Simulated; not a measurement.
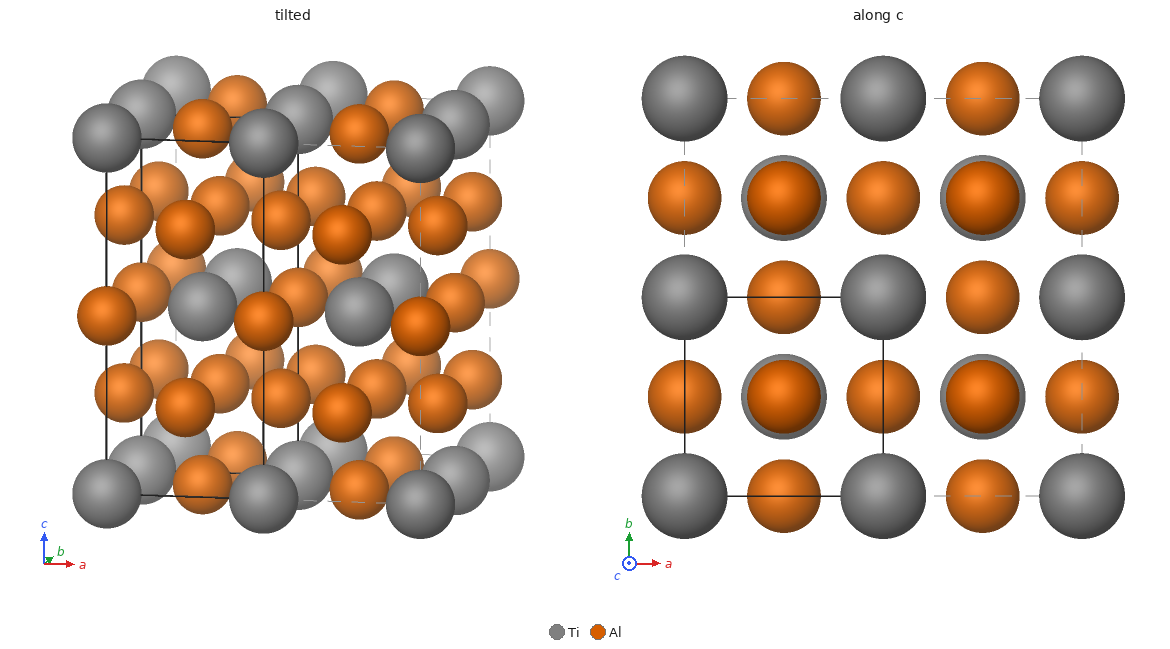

Crystal structure, spheres-only style, seen slightly off an axis and along the c axis. A 2×2×1 array of cells is drawn; the conventional unit cell has the solid edges.

TiAl₃, space group I4/mmm (No. 139), a = 3.85 Å, b = 3.85 Å, c = 8.62 Å, α = 90.00°, β = 90.00°, γ = 90.00°.

All computed values are from DFT r2SCAN, scalar-relativistic, plane waves, PAW. Settings: plane-wave cutoff 500 eV, k-points about 0.13 Å⁻¹ apart, Gaussian smearing of 0.1 eV, no spin polarisation.

**What is the electronic character?**

A metal: bands cross the Fermi level.

**What is the computed pressure?**

The computed pressure is -2.0 GPa (stretched: it would shrink).

The model was built from a structure listed in the Materials Project. Earlier steps of the study may have refined or changed the cell and positions. It was run through an electronic-structure code as a DFT input.

Cost: the r2SCAN single point behind this (4 atoms in its input) took 2.7 min on one thread of Intel Xeon at 2.7 GHz, with a peak memory of 1.4 GiB. The host was shared with other jobs. The program was a development build.
